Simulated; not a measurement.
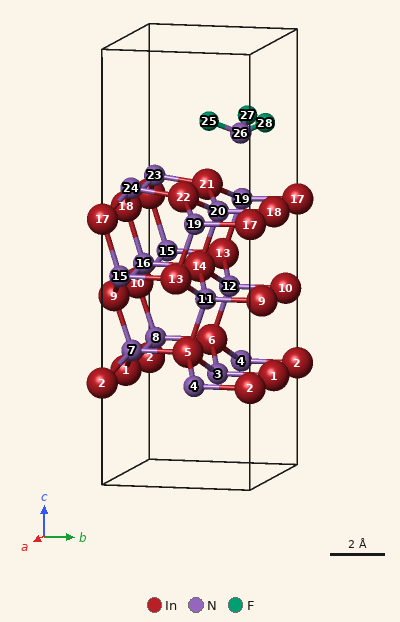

Figure 1. The input geometry (ball-and-stick view of the cell of the calculation, with the vacuum cut short, seen slightly off an axis; atoms are numbered from 1 in the order of the input). An atom can appear more than once, as a periodic image.

**Geometry relaxation of In12N13F3 (part 1 of 4)**

System: In12N13F3 (slab, 28 atoms in the cell).
Method: DFT PBE+D3(BJ), scalar-relativistic, plane waves, PAW, no spin polarisation.

The structure derives from an entry of the Crystallography Open Database. The input holds or restrains some coordinates. Forces given for the steps count only the free coordinates. It belongs to a series of runs on one base structure; here: 1 NF3 a cell, donor, over a bridge In-In site. Figures and captions count atoms from 1; the log counts them from 0 in places.

Output:
```
Engine: dft, aarch64-unknown-linux-gnu
Pseudopotentials: kind: paw
Pseudopotential: In, paw, valence charge 13, recommended cutoff 420 eV (normal), In.paw
Pseudopotential: N, paw, valence charge 5, recommended cutoff 420 eV (normal), N.paw
Pseudopotential: F, paw, valence charge 7, recommended cutoff 420 eV (normal), F.paw
Functional definition: PBE
  parameter kappa = 0.804
  parameter beta = 0.06672455060314922
  exchange = pbe_x(kappa = kappa, mu = beta*pi^2/3)
  correlation = pbe_c(beta = beta)
Crystal: 28 atoms, lattice volume = 1049.944 Å³
Basis set: ecut = 420 eV, 20545 PW (Γ), exchange–correlation on 96×80×360 points (8 copies of the dense FFT grid, shifted against one another)
Bands: 149, of which v1, the nominal top of the filled ones, is band 121 counted from 1 (120 counted from 0)
Symmetry: 1 space group operations
Space group: P1 (ITA 1), of the structure as read, at distance tolerance 1.0e-4 Å
k-points: 5 of 9 (time reversal used)
Non-local potential: In, projectors of the file, l = 0: 2, l = 1: 2, l = 2: 2, l = 3: 2
Non-local potential: N, projectors of the file, l = 0: 2, l = 1: 2, l = 2: 1
Non-local potential: F, projectors of the file, l = 0: 2, l = 1: 2, l = 2: 1
PAW form: soft (Blöchl's): semilocal exchange-correlation on the pseudo side does not see the compensation charge
PAW one-centre angular grid: In, 590 points (default); XC on 64 Gauss nodes
PAW one-centre angular grid: N, 110 points (default); XC on 64 Gauss nodes
PAW one-centre angular grid: F, 110 points (default); XC on 64 Gauss nodes
Initial density: superposition of atomic densities (neutral atoms: chi_scale 0, normalization atom), corrected by the library's trained network
Initial wavefunctions: pseudopotential atomic-orbital guess
Functional: x = pbe(κ = 0.804, μ = 0.2195149727645171), c = pbe(β = 0.06672455060314922)
SCF iter   1: F=—  HF=-74579.834999 eV  |F-HF|=—  |Δ(HF+E_count)|=         —  Δρ=3.42e-3  dr2=2.72e-1  ethr=1.77e-3  p=-0.148 e·Å  D=-2.55e-2 V/Å  ΔV_dip=0.65 eV  dr2_dipole=9.73e-2  V_vac-E_F(+/−)=5.29/4.63 eV  ⟨swp⟩=6.2  Hψ=3120  notcnv=0  defer=53
efield: sawtooth ramp at fractional position 0.9773 (placed from the atoms, in the widest stretch of the axis that holds none; the zero of the levels goes with the place), width 0.0400; the density the first Hamiltonian is built on has a dipole p = -0.148 e·Å; the dipole correction subtracts the counter field D = -2.55e-2 V/Å, which shifts the + side's vacuum level by +0.65 eV against the − side's; the planar-averaged density in the ramp window peaks in size at 4.2e-6 e/Å³
preconditioner: auto → LDOS  [insulator: Δε(μ)=0.152 eV  Ē_g=14.310 eV  σ=0.100 eV  W_gap=0.72  n_scr=166 (ndim 8)  ℏωp=17.8 eV  f_vac=0.566  D(μ)=1.42/eV (n_scr^D=4)  ε∞_Penn≈2.5  β→1.0]
SCF iter   2: F=—  HF=-74579.819383 eV  |F-HF|=—  |Δ(HF+E_count)|=   1.56e-2  Δρ=3.97e-3  dr2=2.12e-1  ethr=1.12e-4  p=0.144 e·Å  D=2.49e-2 V/Å  ΔV_dip=-0.64 eV  dr2_dipole=1.41e-3  V_vac-E_F(+/−)=4.08/4.72 eV  ⟨swp⟩=3.0  Hψ=1511  notcnv=0  defer=109
SCF iter   3: F=—  HF=-74579.763074 eV  |F-HF|=—  |Δ(HF+E_count)|=   5.63e-2  Δρ=1.27e-3  dr2=2.55e-2  ethr=8.77e-5  p=0.067 e·Å  D=1.15e-2 V/Å  ΔV_dip=-0.30 eV  dr2_dipole=4.49e-3  V_vac-E_F(+/−)=4.37/4.67 eV  ⟨swp⟩=2.0  Hψ=1497  notcnv=0  defer=102
SCF iter   4: F=—  HF=-74579.759127 eV  |F-HF|=—  |Δ(HF+E_count)|=   3.95e-3  Δρ=7.28e-4  dr2=6.25e-3  ethr=1.06e-5  p=0.075 e·Å  D=1.30e-2 V/Å  ΔV_dip=-0.33 eV  dr2_dipole=1.23e-3  V_vac-E_F(+/−)=4.35/4.68 eV  ⟨swp⟩=2.0  Hψ=1264  notcnv=0  defer=102
SCF iter   5: F=—  HF=-74579.758193 eV  |F-HF|=—  |Δ(HF+E_count)|=   9.34e-4  Δρ=2.42e-4  dr2=1.51e-3  ethr=2.58e-6  p=0.084 e·Å  D=1.44e-2 V/Å  ΔV_dip=-0.37 eV  dr2_dipole=3.58e-4  V_vac-E_F(+/−)=4.32/4.69 eV  ⟨swp⟩=2.0  Hψ=1224  notcnv=0  defer=106
SCF iter   6: F=—  HF=-74579.758168 eV  |F-HF|=—  |Δ(HF+E_count)|=   2.44e-5  Δρ=1.17e-4  dr2=3.66e-4  ethr=6.25e-7  p=0.085 e·Å  D=1.47e-2 V/Å  ΔV_dip=-0.38 eV  dr2_dipole=1.01e-4  V_vac-E_F(+/−)=4.31/4.69 eV  ⟨swp⟩=2.2  Hψ=1217  notcnv=0  defer=106
SCF iter   7: F=—  HF=-74579.758193 eV  |F-HF|=—  |Δ(HF+E_count)|=   2.49e-5  Δρ=5.19e-5  dr2=4.62e-5  ethr=1.51e-7  p=0.086 e·Å  D=1.49e-2 V/Å  ΔV_dip=-0.38 eV  dr2_dipole=1.22e-5  V_vac-E_F(+/−)=4.31/4.70 eV  ⟨swp⟩=2.2  Hψ=1100  notcnv=0  defer=106
SCF iter   8: F=-74579.758216 eV  HF=-74579.758216 eV  |F-HF|=7.88e-8  |Δ(HF+E_count)|=   2.28e-5  Δρ=2.67e-5  dr2=6.57e-6  ethr=1.65e-8  p=0.087 e·Å  D=1.50e-2 V/Å  ΔV_dip=-0.39 eV  dr2_dipole=5.47e-7  V_vac-E_F(+/−)=4.31/4.70 eV  ⟨swp⟩=22.6  Hψ=8301  notcnv=0
SCF 1 converged in 8 iterations: F = -74579.758216 eV  dr2 = 6.57e-6
  greatest PAW one-centre occupation: 0.984 electrons in one spin orbital (limit 2), on the In atom at site 16 (counted from 0), in its partial waves of l = 2
relax step   1: F+E_penalty+E_count = -74579.75821591 eV  Δ(F+E_penalty+E_count) = +0.000e0 eV  max|allowed force component| = 3.696e0 eV/Å  Δτ_max = 0.0000 Å  (8 SCF iters, dr2 threshold 4.00e-5 eV, accepted)
Initial density: handed on by an earlier stage of this run
Initial wavefunctions: those handed on with the density
iter 1 solved again at ethr=1.52e-4 eV; its pass at ethr=3.10e-3 eV (dr2=3.68e-1 eV) is discarded
SCF iter   1: F=—  HF=-74580.023532 eV  |F-HF|=—  |Δ(HF+E_count)|=         —  Δρ=1.57e-2  dr2=3.69e-1  ethr=1.52e-4  p=0.087 e·Å  D=1.50e-2 V/Å  ΔV_dip=-0.39 eV  dr2_dipole=3.08e-3  V_vac-E_F(+/−)=4.31/4.70 eV  ⟨swp⟩=1.0  Hψ=2650  notcnv=0  defer=101
efield: sawtooth ramp at fractional position 0.9773 (handed on by an earlier solve), width 0.0400; the density the first Hamiltonian is built on has a dipole p = 0.087 e·Å; the dipole correction subtracts the counter field D = 1.50e-2 V/Å, which shifts the + side's vacuum level by -0.39 eV against the − side's; the planar-averaged density in the ramp window peaks in size at 2.9e-6 e/Å³
preconditioner: auto → LDOS  [metal: Δε(μ)=0.093 eV  Ē_g=13.864 eV  σ=0.100 eV  W_gap=0.49  n_scr=166 (ndim 8)  ℏωp=17.6 eV  f_vac=0.566  D(μ)=2.06/eV (n_scr^D=4)  β→1.0]
SCF iter   2: F=—  HF=-74580.107383 eV  |F-HF|=—  |Δ(HF+E_count)|=   8.39e-2  Δρ=3.60e-3  dr2=9.30e-2  ethr=1.52e-4  p=-0.030 e·Å  D=-5.15e-3 V/Å  ΔV_dip=0.13 eV  dr2_dipole=1.61e-4  V_vac-E_F(+/−)=4.82/4.69 eV  ⟨swp⟩=2.8  Hψ=1286  notcnv=0  defer=101
SCF iter   3: F=—  HF=-74580.102017 eV  |F-HF|=—  |Δ(HF+E_count)|=   5.37e-3  Δρ=3.41e-3  dr2=1.03e-1  ethr=3.84e-5  p=-0.025 e·Å  D=-4.22e-3 V/Å  ΔV_dip=0.11 eV  dr2_dipole=1.44e-3  V_vac-E_F(+/−)=4.80/4.69 eV  ⟨swp⟩=2.4  Hψ=1498  notcnv=0  defer=107
SCF iter   4: F=—  HF=-74580.078190 eV  |F-HF|=—  |Δ(HF+E_count)|=   2.38e-2  Δρ=9.43e-4  dr2=7.96e-3  ethr=3.84e-5  p=0.004 e·Å  D=7.31e-4 V/Å  ΔV_dip=-0.02 eV  dr2_dipole=1.09e-5  V_vac-E_F(+/−)=4.67/4.69 eV  ⟨swp⟩=2.8  Hψ=1276  notcnv=0  defer=107
SCF iter   5: F=—  HF=-74580.076181 eV  |F-HF|=—  |Δ(HF+E_count)|=   2.01e-3  Δρ=1.34e-4  dr2=3.41e-4  ethr=3.29e-6  p=-0.000 e·Å  D=-4.78e-5 V/Å  ΔV_dip=0.00 eV  dr2_dipole=1.24e-5  V_vac-E_F(+/−)=4.69/4.69 eV  ⟨swp⟩=2.0  Hψ=1328  notcnv=0  defer=107
SCF iter   6: F=-74580.076098 eV  HF=-74580.076106 eV  |F-HF|=8.07e-6  |Δ(HF+E_count)|=   7.50e-5  Δρ=4.44e-5  dr2=1.52e-5  ethr=4.13e-8  p=-0.002 e·Å  D=-4.24e-4 V/Å  ΔV_dip=0.01 eV  dr2_dipole=1.43e-8  V_vac-E_F(+/−)=4.70/4.69 eV  ⟨swp⟩=21.6  Hψ=8265  notcnv=0
SCF 2 converged in 6 iterations: F = -74580.076098 eV  dr2 = 1.52e-5
relax step   2: F+E_penalty+E_count = -74580.07609769 eV  Δ(F+E_penalty+E_count) = -3.179e-1 eV  max|allowed force component| = 7.758e-1 eV/Å  Δτ_max = 0.1944 Å  (6 SCF iters, dr2 threshold 1.00e-4 eV, accepted)
[... from here on the SCF iterations and repeated set-up lines of each step are left out, up to the last step ...]
SCF 3 converged in 7 iterations: F = -74580.160019 eV  dr2 = 1.22e-5
relax step   3: F+E_penalty+E_count = -74580.16001895 eV  Δ(F+E_penalty+E_count) = -8.392e-2 eV  max|allowed force component| = 3.996e-1 eV/Å  Δτ_max = 0.1929 Å  (7 SCF iters, dr2 threshold 3.76e-5 eV, accepted)
SCF 4 converged in 8 iterations: F = -74580.200074 eV  dr2 = 3.27e-6
relax step   4: F+E_penalty+E_count = -74580.20007438 eV  Δ(F+E_penalty+E_count) = -4.006e-2 eV  max|allowed force component| = 6.589e-2 eV/Å  Δτ_max = 0.1933 Å  (8 SCF iters, dr2 threshold 9.98e-6 eV, accepted)
SCF 5 converged in 10 iterations: F = -74580.216553 eV  dr2 = 5.37e-8
relax step   5: F+E_penalty+E_count = -74580.21655277 eV  Δ(F+E_penalty+E_count) = -1.648e-2 eV  max|allowed force component| = 1.404e-1 eV/Å  Δτ_max = 0.1902 Å  (10 SCF iters, accepted)
SCF 6 converged in 11 iterations: F = -74580.217784 eV  dr2 = 7.08e-9
relax step   6: F+E_penalty+E_count = -74580.21778430 eV  Δ(F+E_penalty+E_count) = -1.232e-3 eV  max|allowed force component| = 1.238e-1 eV/Å  Δτ_max = 0.2000 Å  (11 SCF iters, accepted)
SCF 7 converged in 7 iterations: F = -74580.223923 eV  dr2 = 5.34e-6
relax step   7: F+E_penalty+E_count = -74580.22392331 eV  Δ(F+E_penalty+E_count) = -6.139e-3 eV  max|allowed force component| = 1.329e-1 eV/Å  Δτ_max = 0.2000 Å  (7 SCF iters, dr2 threshold 1.19e-5 eV, accepted)
SCF 8 converged in 7 iterations: F = -74580.226528 eV  dr2 = 2.40e-6
relax step   8: F+E_penalty+E_count = -74580.22652822 eV  Δ(F+E_penalty+E_count) = -2.605e-3 eV  max|allowed force component| = 1.839e-1 eV/Å  Δτ_max = 0.1318 Å  (7 SCF iters, dr2 threshold 1.37e-5 eV, accepted)
SCF 9 converged in 6 iterations: F = -74580.231603 eV  dr2 = 5.52e-6
relax step   9: F+E_penalty+E_count = -74580.23160254 eV  Δ(F+E_penalty+E_count) = -5.074e-3 eV  max|allowed force component| = 1.315e-1 eV/Å  Δτ_max = 0.1541 Å  (6 SCF iters, dr2 threshold 3.38e-5 eV, accepted)
SCF 10 converged in 7 iterations: F = -74580.230385 eV  dr2 = 1.63e-6
relax step  10: F+E_penalty+E_count = -74580.23038453 eV  Δ(F+E_penalty+E_count) = +1.218e-3 eV  max|allowed force component| = 3.729e-1 eV/Å  Δτ_max = 0.1955 Å  (7 SCF iters, dr2 threshold 8.83e-6 eV, rejected (line search))
SCF 11 converged in 10 iterations: F = -74580.232683 eV  dr2 = 4.03e-10
relax step  11: F+E_penalty+E_count = -74580.23268315 eV  Δ(F+E_penalty+E_count) = -1.081e-3 eV  max|allowed force component| = 1.520e-1 eV/Å  Δτ_max = 0.0702 Å  (10 SCF iters, accepted)
SCF 12 converged in 6 iterations: F = -74580.235809 eV  dr2 = 5.54e-6
relax step  12: F+E_penalty+E_count = -74580.23580896 eV  Δ(F+E_penalty+E_count) = -3.126e-3 eV  max|allowed force component| = 9.752e-2 eV/Å  Δτ_max = 0.0973 Å  (6 SCF iters, dr2 threshold 1.18e-5 eV, accepted)
SCF 13 converged in 9 iterations: F = -74580.237341 eV  dr2 = 5.33e-8
relax step  13: F+E_penalty+E_count = -74580.23734075 eV  Δ(F+E_penalty+E_count) = -1.532e-3 eV  max|allowed force component| = 2.582e-1 eV/Å  Δτ_max = 0.1464 Å  (9 SCF iters, dr2 threshold 3.91e-6 eV, accepted)
SCF 14 converged in 5 iterations: F = -74580.240973 eV  dr2 = 9.46e-6
relax step  14: F+E_penalty+E_count = -74580.24097339 eV  Δ(F+E_penalty+E_count) = -3.633e-3 eV  max|allowed force component| = 1.395e-1 eV/Å  Δτ_max = 0.0373 Å  (5 SCF iters, dr2 threshold 2.74e-5 eV, accepted)
SCF 15 converged in 8 iterations: F = -74580.247060 eV  dr2 = 2.32e-7
relax step  15: F+E_penalty+E_count = -74580.24705995 eV  Δ(F+E_penalty+E_count) = -6.087e-3 eV  max|allowed force component| = 2.604e-2 eV/Å  Δτ_max = 0.1839 Å  (8 SCF iters, dr2 threshold 5.68e-6 eV, accepted)
SCF 16 converged in 3 iterations: F = -74580.247060 eV  dr2 = 7.17e-8
relax step  16: F+E_penalty+E_count = -74580.24706014 eV  Δ(F+E_penalty+E_count) = -1.883e-7 eV  max|allowed force component| = 2.618e-2 eV/Å  Δτ_max = 0.0000 Å  (3 SCF iters, accepted)
SCF 17 converged in 9 iterations: F = -74580.247816 eV  dr2 = 5.90e-8
relax step  17: F+E_penalty+E_count = -74580.24781638 eV  Δ(F+E_penalty+E_count) = -7.562e-4 eV  max|allowed force component| = 2.262e-1 eV/Å  Δτ_max = 0.1941 Å  (9 SCF iters, accepted)
SCF 18 converged in 6 iterations: F = -74580.250212 eV  dr2 = 6.44e-6
relax step  18: F+E_penalty+E_count = -74580.25021241 eV  Δ(F+E_penalty+E_count) = -2.396e-3 eV  max|allowed force component| = 8.103e-2 eV/Å  Δτ_max = 0.0705 Å  (6 SCF iters, dr2 threshold 5.12e-5 eV, accepted)
SCF 19 converged in 8 iterations: F = -74580.251514 eV  dr2 = 1.78e-8
relax step  19: F+E_penalty+E_count = -74580.25151402 eV  Δ(F+E_penalty+E_count) = -1.302e-3 eV  max|allowed force component| = 1.844e-2 eV/Å  Δτ_max = 0.0619 Å  (8 SCF iters, accepted)
SCF 20 converged in 8 iterations: F = -74580.252186 eV  dr2 = 6.82e-8
relax step  20: F+E_penalty+E_count = -74580.25218618 eV  Δ(F+E_penalty+E_count) = -6.722e-4 eV  max|allowed force component| = 6.318e-2 eV/Å  Δτ_max = 0.1180 Å  (8 SCF iters, accepted)
SCF 21 converged in 8 iterations: F = -74580.252580 eV  dr2 = 9.69e-9
relax step  21: F+E_penalty+E_count = -74580.25257991 eV  Δ(F+E_penalty+E_count) = -3.937e-4 eV  max|allowed force component| = 2.366e-2 eV/Å  Δτ_max = 0.0359 Å  (8 SCF iters, accepted)
SCF iter   1: F=—  HF=-74580.249162 eV  |F-HF|=—  |Δ(HF+E_count)|=         —  Δρ=5.38e-3  dr2=4.04e-2  ethr=2.14e-4  p=0.002 e·Å  D=2.71e-4 V/Å  ΔV_dip=-0.01 eV  dr2_dipole=1.14e-6  V_vac-E_F(+/−)=4.69/4.69 eV  ⟨swp⟩=2.4  Hψ=1538  notcnv=0  defer=104
efield: sawtooth ramp at fractional position 0.9773 (handed on by an earlier solve), width 0.0400; the density the first Hamiltonian is built on has a dipole p = 0.002 e·Å; the dipole correction subtracts the counter field D = 2.71e-4 V/Å, which shifts the + side's vacuum level by -0.01 eV against the − side's; the planar-averaged density in the ramp window peaks in size at 6.3e-7 e/Å³
preconditioner: auto → LDOS  [metal: Δε(μ)=0.088 eV  Ē_g=13.836 eV  σ=0.100 eV  W_gap=0.47  n_scr=166 (ndim 8)  ℏωp=17.6 eV  f_vac=0.561  D(μ)=2.11/eV (n_scr^D=4)  β→1.0]
SCF iter   2: F=—  HF=-74580.260899 eV  |F-HF|=—  |Δ(HF+E_count)|=   1.17e-2  Δρ=2.10e-3  dr2=2.84e-2  ethr=1.67e-5  p=0.001 e·Å  D=2.56e-4 V/Å  ΔV_dip=-0.01 eV  dr2_dipole=1.22e-6  V_vac-E_F(+/−)=4.69/4.69 eV  ⟨swp⟩=3.0  Hψ=1614  notcnv=0  defer=93
SCF iter   3: F=—  HF=-74580.259998 eV  |F-HF|=—  |Δ(HF+E_count)|=   9.01e-4  Δρ=1.94e-3  dr2=2.84e-2  ethr=1.17e-5  p=-0.001 e·Å  D=-2.09e-4 V/Å  ΔV_dip=0.01 eV  dr2_dipole=1.63e-6  V_vac-E_F(+/−)=4.70/4.69 eV  ⟨swp⟩=3.0  Hψ=1389  notcnv=0  defer=93
SCF iter   4: F=—  HF=-74580.253925 eV  |F-HF|=—  |Δ(HF+E_count)|=   6.07e-3  Δρ=7.09e-4  dr2=3.75e-3  ethr=1.17e-5  p=0.000 e·Å  D=6.98e-6 V/Å  ΔV_dip=-0.00 eV  dr2_dipole=9.23e-8  V_vac-E_F(+/−)=4.69/4.69 eV  ⟨swp⟩=2.0  Hψ=1112  notcnv=0  defer=93
SCF iter   5: F=—  HF=-74580.253030 eV  |F-HF|=—  |Δ(HF+E_count)|=   8.95e-4  Δρ=1.78e-4  dr2=2.21e-4  ethr=1.55e-6  p=0.001 e·Å  D=9.81e-5 V/Å  ΔV_dip=-0.00 eV  dr2_dipole=1.30e-8  V_vac-E_F(+/−)=4.69/4.69 eV  ⟨swp⟩=2.0  Hψ=1113  notcnv=0  defer=93
SCF iter   6: F=—  HF=-74580.252979 eV  |F-HF|=—  |Δ(HF+E_count)|=   5.10e-5  Δρ=2.71e-5  dr2=4.85e-6  ethr=9.12e-8  p=0.001 e·Å  D=1.34e-4 V/Å  ΔV_dip=-0.00 eV  dr2_dipole=2.22e-8  V_vac-E_F(+/−)=4.69/4.69 eV  ⟨swp⟩=2.4  Hψ=1120  notcnv=0  defer=93
SCF iter   7: F=—  HF=-74580.252890 eV  |F-HF|=—  |Δ(HF+E_count)|=   8.94e-5  Δρ=6.62e-6  dr2=2.16e-7  ethr=2.00e-9  p=0.001 e·Å  D=1.26e-4 V/Å  ΔV_dip=-0.00 eV  dr2_dipole=1.54e-9  V_vac-E_F(+/−)=4.69/4.69 eV  ⟨swp⟩=2.2  Hψ=1341  notcnv=0  defer=93
iter 8 did not close the SCF: its close was put off until two iterations running show no level that it waits for move by more than its bar (scf_convergence_deferred on its scf_iter line)
SCF iter   8: F=-74580.252890 eV  HF=-74580.252890 eV  |F-HF|=4.51e-9  |Δ(HF+E_count)|=   3.19e-8  Δρ=1.90e-6  dr2=2.36e-8  ethr=4.13e-11  p=0.001 e·Å  D=1.26e-4 V/Å  ΔV_dip=-0.00 eV  dr2_dipole=7.16e-10  V_vac-E_F(+/−)=4.69/4.69 eV  ⟨swp⟩=18.6  Hψ=6141  notcnv=0
iter 9 did not close the SCF: its close was put off until two iterations running show no level that it waits for move by more than its bar (scf_convergence_deferred on its scf_iter line)
SCF iter   9: F=-74580.252890 eV  HF=-74580.252890 eV  |F-HF|=6.55e-10  |Δ(HF+E_count)|=   1.45e-8  Δρ=7.13e-7  dr2=5.58e-9  ethr=9.77e-12  p=0.001 e·Å  D=1.25e-4 V/Å  ΔV_dip=-0.00 eV  dr2_dipole=5.00e-10  V_vac-E_F(+/−)=4.69/4.69 eV  ⟨swp⟩=7.4  Hψ=4913  notcnv=0
SCF iter  10: F=-74580.252890 eV  HF=-74580.252890 eV  |F-HF|=1.79e-9  |Δ(HF+E_count)|=   2.21e-9  Δρ=2.54e-7  dr2=9.89e-10  ethr=2.30e-12  p=0.001 e·Å  D=1.25e-4 V/Å  ΔV_dip=-0.00 eV  dr2_dipole=2.84e-10  V_vac-E_F(+/−)=4.69/4.69 eV  ⟨swp⟩=7.0  Hψ=4724  notcnv=0
SCF 22 converged in 10 iterations: F = -74580.252890 eV  dr2 = 9.89e-10
relax step  22: F+E_penalty+E_count = -74580.25288967 eV  Δ(F+E_penalty+E_count) = -3.098e-4 eV  max|allowed force component| = 1.377e-2 eV/Å  Δτ_max = 0.0583 Å  (10 SCF iters, accepted)
```

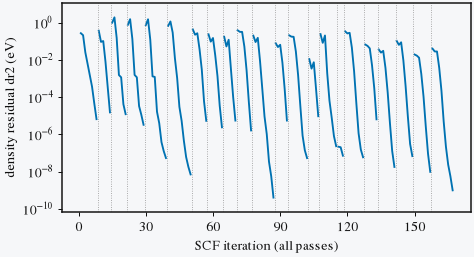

Figure 2. Convergence of the self-consistent field: density residual dr2 against the SCF iteration. The dotted lines part the SCF passes of the relaxation: geometry steps, rejected trials and re-solves on a re-selected basis. The 22 passes take 3 to 11 iterations each, 167 in all.

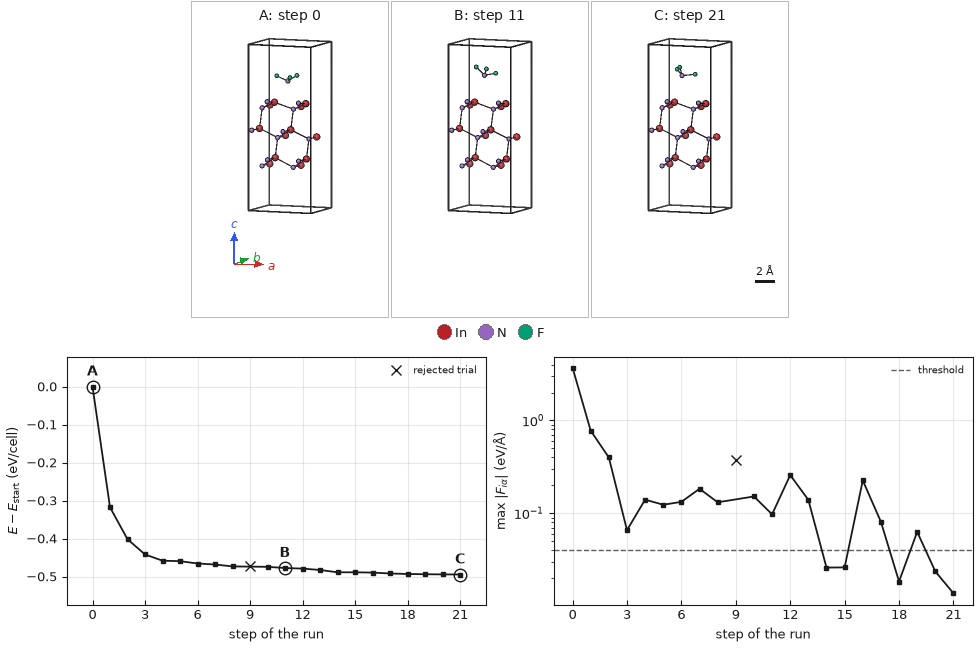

Figure 3. Frames of the restrained relaxation (ball-and-stick view of the cell of the calculation, with the vacuum cut short (origin shifted), seen slightly off an axis) above the curves, on which the letters mark them (the first geometry is step 0 here and step 1 in the log).

The PBE+D3(BJ) relaxation behind this (28 atoms in its input) needed 11 min on 4 threads of Arm Neoverse V2, with a peak memory of 3.1 GiB. Command: `dft run input.yaml --threads 4 --pin off --max-ram 10240MiB --backend cpu --events-out ev --progress --plain --runs-dir out`. The host was shared, so the time is rough. The program was a development build.
